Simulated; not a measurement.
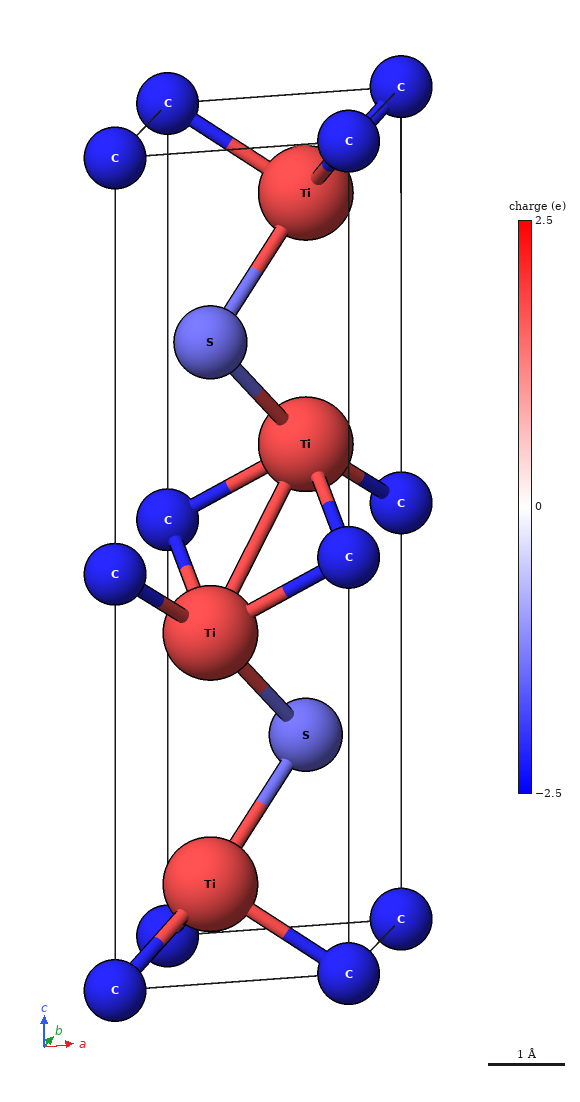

Drawn in the ball-and-stick manner and seen slightly off an axis. The box is the simulation cell; atoms on or close to its faces, edges and corners are drawn wherever they repeat. The atoms of this Ti$_{2}$CS cell are coloured by their Bader charge.

All computed values are from the program, DFT, PAW plane waves, PBE0. Settings: a cutoff energy of 420 eV, Brillouin-zone sampling on a 4×4×1 mesh, Fermi-Dirac smearing of 0.1 eV, no spin polarisation. The pressure of the cell is -11 GPa.

> What do the colours say about charge transfer?

Most positive: Ti; most negative: C. Charges: about Ti +1.7 e; C -2.1 e; S -1.3 e.

The geometry is that of a structure as deposited in the Crystallography Open Database, scaled to 103.6 % of the listed volume, without relaxation. An electronic-structure calculation with the program was run on it.

At this level of theory the cell isn't at rest (stretched, at -11 GPa), so its distances can differ from those at equilibrium, the more so the softer the solid.

The run behind this (8 atoms in its input) took 48 s on 2 threads (processor not recorded). The program was a development build.
